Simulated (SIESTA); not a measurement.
## Energy of ZnS along an even scaling of the cell

System: ZnS (F-43m, 2 atoms in the cell).
Method: Kohn-Sham DFT of a periodic cell, PBEsol, PseudoDojo 0.4 standard, converted to PSML, no spin polarisation (SIESTA 5.4.2).

The 7 runs differ only in the geometry, by an even scaling of the cell at fixed fractional positions. The structure derives from an entry of the Crystallography Open Database.

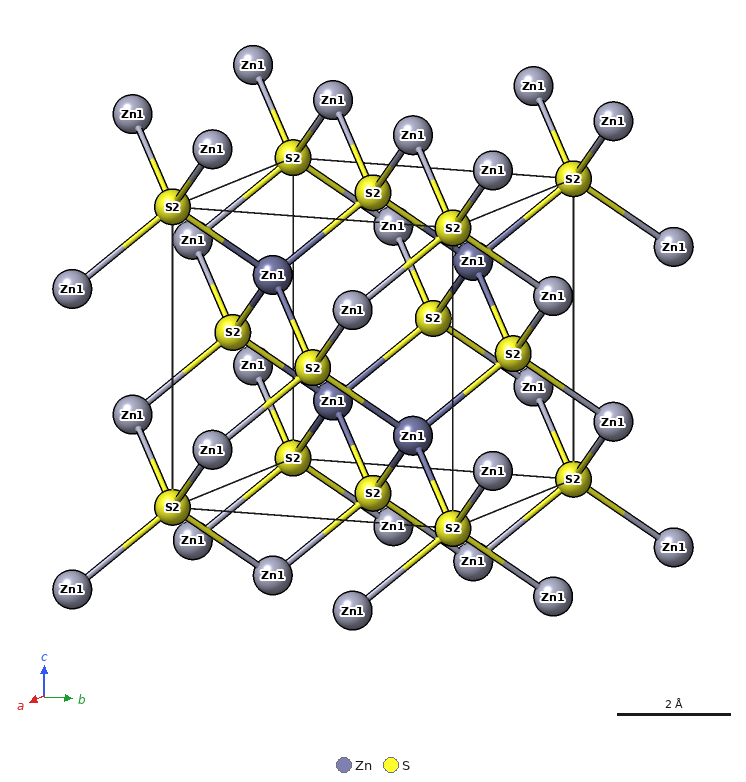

Figure 1. The structure of run 4 (ball-and-stick view of the cell 4 times as large as that of the calculation, set on its symmetry axes, seen slightly off an axis; neighbours outside the cell are drawn fainter; atoms are numbered from 1 in the order of the input). An atom can appear more than once, as a periodic image.

**Input of run 4**
```
SystemName                      ZnS
SystemLabel                     ZnS
NumberOfSpecies                 2
NumberOfAtoms                   2
%block ChemicalSpeciesLabel
  1  30 Zn
  2  16 S
%endblock ChemicalSpeciesLabel

LatticeConstant                 1.0 Ang
%block LatticeVectors
     0.0000000000     2.7020000000     2.7020000000
     2.7020000000     0.0000000000     2.7020000000
     2.7020000000     2.7020000000     0.0000000000
%endblock LatticeVectors
AtomicCoordinatesFormat         Fractional
%block AtomicCoordinatesAndAtomicSpecies
     0.7500000000     0.7500000000     0.7500000000  1  Zn
     0.0000000000     0.0000000000     0.0000000000  2  S
%endblock AtomicCoordinatesAndAtomicSpecies

%block kgrid.MonkhorstPack
    9   0   0  0.0
    0   9   0  0.0
    0   0   9  0.0
%endblock kgrid.MonkhorstPack
XC.Functional                   GGA
XC.Authors                      PBEsol
PAO.BasisSize                   DZP
PAO.EnergyShift                 0.003 Ry
Mesh.Cutoff                     800 Ry
OccupationFunction              FD
ElectronicTemperature           0.05 eV
MaxSCFIterations                120
SCF.MustConverge                false
SCF.Mixer.Method                Pulay
SCF.Mixer.Weight                0.25
SCF.Mixer.History               8
SCF.DM.Tolerance                5.0e-05
SCF.H.Tolerance                 1.0e-03 eV
WriteForces                     true
Charge.Mulliken                 end
Charge.Hirshfeld                end
Charge.Voronoi                  end
SaveRho                         true
SaveElectrostaticPotential      true
%block PAO.Basis
  Zn 5
  n=3 0 2
    2.276 0.000
  n=4 0 2
    6.317 0.000
  n=3 1 2
    2.537 0.000
  n=4 1 1
    6.317
  n=3 2 2
    4.164 0.000
%endblock PAO.Basis
```

Command:
```bash
siesta < ZnS.fdf > ZnS.out 2>&1
```

Run 5 has the same physical settings and fractional positions; its lattice vectors (Å) are:
```
   0.000000    2.719895    2.719895
   2.719895    0.000000    2.719895
   2.719895    2.719895    0.000000
```

**Results, with one run withheld**

```csv
run,volume per atom (Å³),"free energy per atom, from the lowest run given (meV)",pressure (GPa),gap on the mesh (eV)
1,18.543,11.00,4.20,2.72
2,18.938,2.98,2.22,2.59
3,19.332,0.00,0.39,2.48
4,19.727,0.98,−1.14,2.36
5,20.121,?,?,?
6,20.516,13.29,−3.79,2.14
7,20.910,24.41,−4.99,2.04
```

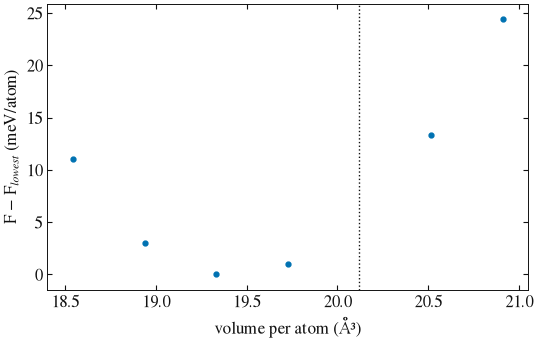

Figure 2. Free energy per atom of the runs given; the dotted line marks run 5.

Fit the runs given and predict run 5.

A cubic polynomial in V^(−2/3) (the Birch–Murnaghan form), fitted to the 6 runs given, misses them by at most 0.16 meV per atom. With x = V^(−2/3) − 0.13741 Å⁻², it reads F = 0.29102 − 1054.5 x + 5.6913e+05 x² + 6.5627e+05 x³ (meV per atom). At run 5 it gives 5.48 meV per atom, and the run itself gives 5.51. The slope of the fit gives a pressure −dF/dV of −2.57 GPa there, and the run prints −2.51 GPa. The two needn't agree exactly: the fit is approximate, and the printed stress is taken on a finite basis. The fit has its minimum at 19.436 Å³ per atom, where V d²F/dV² gives 80.1 GPa: the bulk modulus at this level, since symmetry fixes the shape and the positions. The gap on the mesh goes, without turning, from 2.72 eV in run 1 to 2.04 eV in run 7; run 5 has 2.25 eV. These are gaps of this functional on this mesh, which can miss the band edges; they aren't the measured gap.

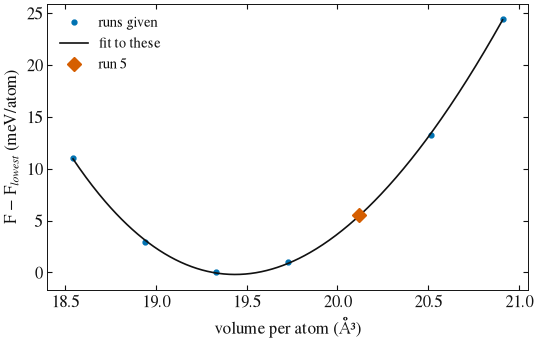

Figure 3. The fit and the withheld run.

**Some lines of the output (run 5)**
```
[...]
outcell: Cell volume (Ang**3)        :     40.2426
stepf: Fermi-Dirac step function
siesta: Etot    =     -5973.357710
siesta: FreeEng =     -5973.357730
        iscf     Eharris(eV)        E_KS(eV)     FreeEng(eV)     dDmax    Ef(eV) dHmax(eV)
siesta: E_KS(eV) =            -5985.2528
siesta: E_KS - E_eggbox =     -5985.2528
siesta: Etot    =     -5985.252831
siesta: FreeEng =     -5985.252831
siesta:         Fermi =      -3.137969
siesta: Cell volume =         40.242616 Ang**3
    Orbital volume contribution        =           1.112127 eV
```

Notes: Points of doubt noted for this run: mulliken charges of long orbitals; valence orbitals made in semicore potential. With a small basis of atomic orbitals these values can differ much from converged plane-wave results.

Cost: 7 timed runs behind this (PBEsol single point; inputs of 2 atoms) needed 20 to 24 s of wall time each (median 21 s), on one thread of Arm Neoverse V1. The hosts were shared with other jobs, which can slow a run.
